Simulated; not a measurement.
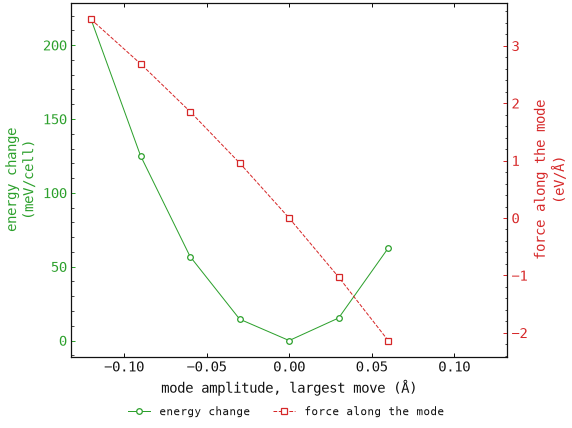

The plot gives the computed energy change and force along the mode against mode amplitude for Ta₂O₅, space group Cmmm (No. 65).

Structure:
```
CELL_PARAMETERS angstrom
3.83777 0.00000 -0.03034
0.00000 3.85791 0.00000
-1.86878 0.00000 6.53215
ATOMIC_POSITIONS crystal
Ta 0.64567 0.00000 0.79142
Ta 0.35433 0.00000 0.20858
O 0.64929 0.50000 0.79890
O 0.35071 0.50000 0.20110
O 0.18506 0.00000 0.87023
O 0.81494 0.00000 0.12977
O 0.50000 0.00000 0.50000
```

Displacement pattern for amplitude 1 (x, y, z for each atom, in the order of the cell):
```json
{"atom": "Ta1", "x": "0.00", "y": "0.00", "z": "-0.07"}
{"atom": "Ta2", "x": "0.00", "y": "0.00", "z": "0.07"}
{"atom": "O3", "x": "0.00", "y": "0.00", "z": "0.28"}
{"atom": "O4", "x": "0.00", "y": "0.00", "z": "-0.28"}
{"atom": "O5", "x": "0.01", "y": "0.00", "z": "1.00"}
{"atom": "O6", "x": "-0.01", "y": "0.00", "z": "-1.00"}
{"atom": "O7", "x": "0.00", "y": "0.00", "z": "0.00"}
```

How it was computed, with an electronic-structure code: a normal mode of the cell frozen into a crystal at growing amplitude, by plane-wave density functional theory with PAW datasets, free energies less that of the undisturbed cell; scalar-relativistic. Level: r2SCAN, no spin polarisation.

- wave cutoff: 500 eV
- k mesh: 6×6×4
- occupations: Gaussian
- smearing width: 0.05 eV
- k shift: (0, 0, 0) (mesh steps)
- start: relaxed

The points at mode amplitude 0.090 Å, 0.105 Å and 0.120 Å are left out of the plot. What values does the calculation give there?

| mode amplitude, largest move (Å) | energy change (meV/cell) | force along the mode (eV/Å) |
| --- | --- | --- |
| 0.090 | 144.3 | −3.32 |
| 0.105 | 198.8 | −3.95 |
| 0.120 | 262.9 | −4.60 |

Time and hardware: 10 of the runs behind this (r2SCAN single point; inputs of 7 atoms) took 6.5 to 9.2 s of wall time each (median 7.1 s), on 2 threads of Intel Xeon 6975P-C (Granite Rapids). Launch command: `dft run input.yaml --threads 2 --pin off --max-ram 5120MiB --backend cpu --events-out ev --progress --plain --runs-dir out`. The hosts were shared, so the times are rough. The program was a development build.
